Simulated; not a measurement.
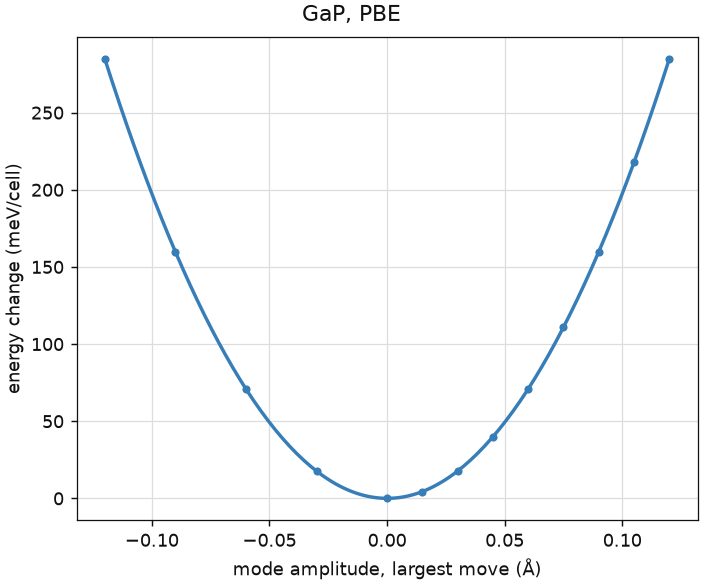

Plotted: energy change against mode amplitude for GaP, space group P6_3mc (No. 186).

Structure:
```xyz
4
Lattice="3.8811 0.0000 0.0000 -1.9405 3.3611 0.0000 0.0000 0.0000 6.3938" Properties=species:S:1:pos:R:3 pbc="T T T"
Ga    1.9405    1.1204    3.1966
Ga    0.0000    2.2408    6.3935
P     1.9405    1.1204    5.5885
P     0.0000    2.2408    2.3916
```

Displacement pattern for amplitude 1 (x, y, z for each atom, in the order of the cell):
| atom | x | y | z |
| --- | --- | --- | --- |
| Ga1 | −0.31 | −0.31 | 0.00 |
| Ga2 | −0.31 | −0.31 | 0.00 |
| P3 | 0.71 | 0.71 | 0.00 |
| P4 | 0.71 | 0.71 | 0.00 |

Computed with an electronic-structure code: a normal mode of the cell frozen into a crystal at growing amplitude, by plane-wave density functional theory with PAW datasets, free energies less that of the undisturbed cell; scalar-relativistic. Level: PBE, no spin polarisation.

```tsv
setting	value
wave cutoff	420 eV
k mesh	12×12×4
occupations	Gaussian
smearing width	0.05 eV
k shift	(0, 0, 0) (mesh steps)
start	relaxed
```

The points at mode amplitude −0.09, −0.03, 0.06 and 0.12 follow from computed ones by symmetry.

Question: Does the undistorted structure sit at the bottom of the curve?

Answer: Yes: the energy rises on both sides of the starting structure, which is therefore a minimum along this path.

Question: What does the calculation give for the harmonic force constant k (E = k x²/2 near the start)?

Answer: 39.3 eV/Å².

Question: What does the calculation give for the phonon wavenumber?

Answer: 346 cm⁻¹.

Run times: 9 of the runs behind this (PBE single point; inputs of 4 atoms) took 17 to 67 s of wall time each (median 44 s), on 2 threads of Intel Xeon at 2.5 GHz (Skylake/Cascade Lake). Launch command: `dft run input.yaml --threads 2 --pin off --max-ram 5120MiB --backend cpu --events-out ev --progress --plain --runs-dir out`. The hosts were shared, and the program was a development build.
